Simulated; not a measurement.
Consider Al15SiO24 (cell with a defect).

```xyz
40
Lattice="4.8086 2.7762 -4.3749 0.0000 -5.5525 -4.3749 -4.8086 2.7762 -4.3749" Properties=species:S:1:pos:R:3 pbc="T T T"
Si    2.4043    1.3881   -7.0347
Al   -2.4130    1.3946   -6.8256
Al    0.0100   -2.7719   -6.8256
Al   -0.0013   -0.0108  -11.2005
Al    2.4043    1.3881   -4.2106
Al   -2.3922    1.4138   -4.1586
Al    0.0162   -2.7995   -4.1586
Al   -0.0283   -0.0024   -8.5335
Al   -2.4043   -1.3881   -8.9960
Al    2.4181   -1.3913   -8.9950
Al   -0.0097    2.7659   -8.9950
Al   -0.0041    0.0135   -4.6201
Al   -2.4043   -1.3881   -6.3209
Al    2.4256   -1.3978   -6.2787
Al   -0.0190    2.7627   -6.2787
Al   -0.0023    0.0232   -1.9037
O    -1.4612   -0.0238   -9.8406
O    -1.4673   -2.7669   -5.4695
O    -3.8908    1.3784   -5.4791
O     0.8347    1.4412   -5.3471
O     1.6835   -2.6346   -7.6376
O    -3.1448   -2.6627   -7.6654
O    -0.7758   -1.2906   -3.3332
O    -0.7074    1.4742   -7.6139
O    -1.6944    2.6655   -5.4657
O     3.2351    2.7209   -5.3471
O     0.7418    1.2660   -9.8444
O     0.7348   -1.4841   -5.4791
O     0.7512   -4.0297   -5.4657
O     0.7516   -1.2825   -9.8540
O     3.1431    0.0022   -5.3471
O    -1.6788    0.1127   -5.4695
O    -0.7191    4.0237   -7.6376
O    -0.7738    1.2637   -3.2390
O    -3.1379   -0.1096   -7.6654
O     1.6744   -0.0710   -7.7082
O     1.4399   -0.0010   -3.2627
O     1.5056    2.7497   -7.7082
O     3.8856   -1.3498   -7.6139
O    -0.9303   -1.3921   -7.6654
```

Spin-polarised.

The calculation used DFT PBE, scalar-relativistic, plane waves, PAW.

Predict the valence pseudo-density and electron localisation function between the atoms.

Al–O (1.83 Å): ρ is about 0.69 e/Å³ halfway; the ELF peaks at about 0.85 in the valence shell of O, 0.7 Å from its nucleus, and is about 0.85 at the midpoint.
Al–O (1.87 Å): ρ at the midpoint is about 0.63 e/Å³; the ELF peaks at about 0.85 in the valence shell of O, 0.7 Å from its nucleus, and is about 0.80 at the midpoint.
Al–O (1.94 Å): ρ is about 0.54 e/Å³ halfway; the ELF peaks at about 0.85 in the valence shell of O, 0.7 Å from its nucleus, and is about 0.80 at the midpoint.
Al–O (1.98 Å): ρ at the midpoint is about 0.51 e/Å³; the ELF peaks at about 0.85 in the valence shell of O, 0.7 Å from its nucleus, and is about 0.75 at the midpoint.

Does the calculation make it a metal, or give it a gap?

It is gapped, with a Kohn–Sham gap of 0.94 eV at the computed k-points (the band edges may lie off the mesh, which would make the gap smaller).

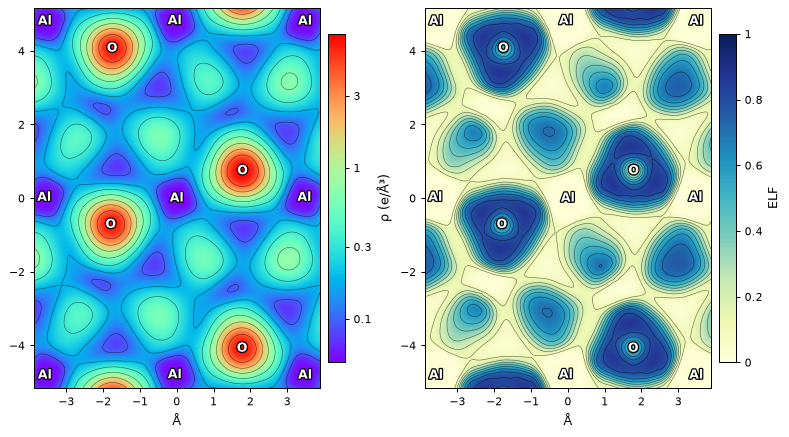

Computed valence pseudo-density and electron localisation function on the (101) plane of the calculation cell, in this order. Atoms just off the plane (Al, 0.5 Å away and O, 0.8 Å away) can leave unmarked features too.

In a PAW calculation such maps are meaningful between the atoms, not at the nuclei.

Timing: the PBE relaxation behind this (40 atoms in its input) needed 62 s of wall time on 8 threads of Arm Neoverse V1, with a peak memory of 1 GiB. Launch command: `dft run input.yaml --threads 8 --pin off --max-ram 16384MiB --backend cpu --events-out ev --progress --plain --runs-dir out`. The host was shared, and the program was a development build.
